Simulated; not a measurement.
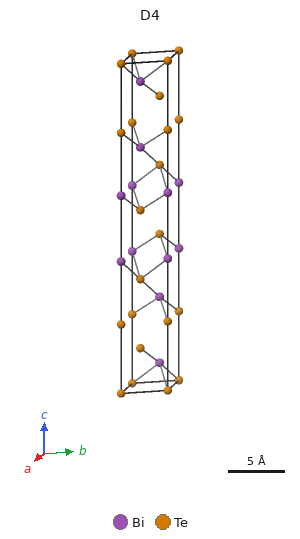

A crystal of Bi₂Te₃ (set up in R-3m), relaxed (cell and atoms) with several dispersion corrections. The picture shows the result with D4. Style: ball-and-stick. Shown: the conventional cell (3 times the calculation's cell), slightly off an axis. Lengths and directions refer to the drawn axes.

Computed with an electronic-structure code: PBE, built-in PAW. (plane-wave cutoff 420 eV; k-point mesh 7 × 7 × 7; occupations fermi-dirac; smearing width 0.05 eV; no spin polarisation; cell and atoms relaxed; force threshold 0.01 eV/Å)

| dispersion correction | volume (Å³/atom) | a (Å) | c (Å) |
| --- | --- | --- | --- |
| D4 | 33.648 | 4.383 | 30.333 |
| none | 36.500 | 4.448 | 31.947 |
| D3(BJ)-ATM | 33.844 | 4.392 | 30.385 |
| D3(BJ) | ? | ? | ? |

One row is withheld. What does the calculation give there?

Answer. With D3(BJ) the volume falls between D4 (33.648) and D3(BJ)-ATM (33.844). The calculation gives 33.667 Å³/atom (a = 4.385 Å, c = 30.332 Å). In order of volume: D4 < D3(BJ) < D3(BJ)-ATM < none; the spread is 8.5 %.

Whether another phase lies lower wasn't checked.

Time and hardware: 4 timed runs behind this (inputs of 5 atoms) needed 52 s to 1.7 min of wall time each, on 2 threads of Arm Neoverse V1. For example: PBE+D4 cell relaxation, 52 s; PBE+D3(BJ) cell relaxation, 52 s; PBE cell relaxation, 1.7 min. Each time covers all that its run computed. The hosts were shared with other jobs. The program was a development build.
